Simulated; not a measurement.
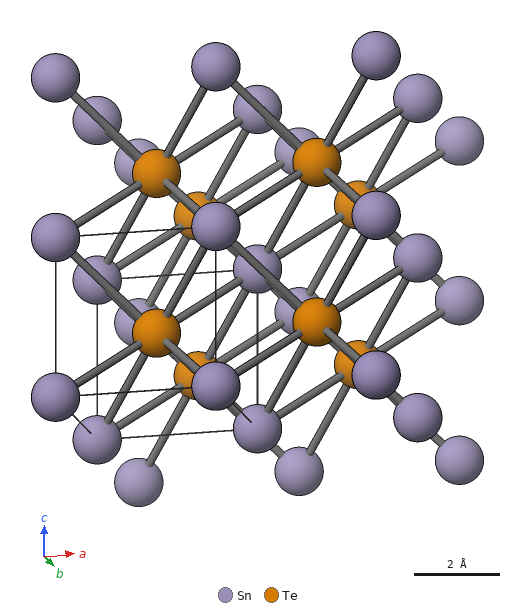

The starting point is a symmetric starting cell of SnTe. Style: ball-and-stick. Shown: the cell of the calculation, repeated 2 × 2 × 2 with one cell outlined, from a free direction.

Level of theory: DFT r2SCAN, scalar-relativistic, plane waves, PAW. Set-up: plane-wave cutoff 500 eV; k-point mesh 12 × 12 × 12; occupations gaussian; smearing width 0.1 eV; no spin polarisation.

The variant: All lengths are scaled by −1.0 % (volume −2.9 %), the atoms keeping their fractional coordinates. No relaxation follows. The starting cell wasn't computed here and needn't be at equilibrium, so the pressure needn't be due to the change alone.

Input file:
```yaml
crystal:
  lattice:
    - [3.866082517, 0.0, 0.0]
    - [0.0, 3.866082517, 0.0]
    - [0.0, 0.0, 3.866082517]
  atoms:
    - { symbol: Sn, position: [0.0, 0.0, 0.0] }
    - { symbol: Te, position: [0.5, 0.5, 0.5] }
basis:
  ecutwfc: 500
kpoints:
  mp_grid: { grid: [12, 12, 12] }
hamiltonian:
  xc: r2scan
scf:
  occupations: { method: gaussian, width: 0.1 }
output:
  forces: true
  stress: true
  eigenvalues: true
```

Launched with:
```bash
dft run input.yaml --threads 1 --pin off --max-ram 1331MiB --backend cpu --events-out ev --progress --plain --runs-dir out
```

> What does the calculation give for the changed structure?

The pressure is 0.6 GPa (not all of it need come from the change, since the unchanged cell can be under pressure at this level too). All forces vanish by symmetry. Among the bonded contacts that change: Sn–Te 3.382 → 3.348 Å. The space group stays Pm-3m (No. 221).

The r2SCAN single point behind this (2 atoms in its input) took 28 s on one thread (processor not recorded). The program was a development build.
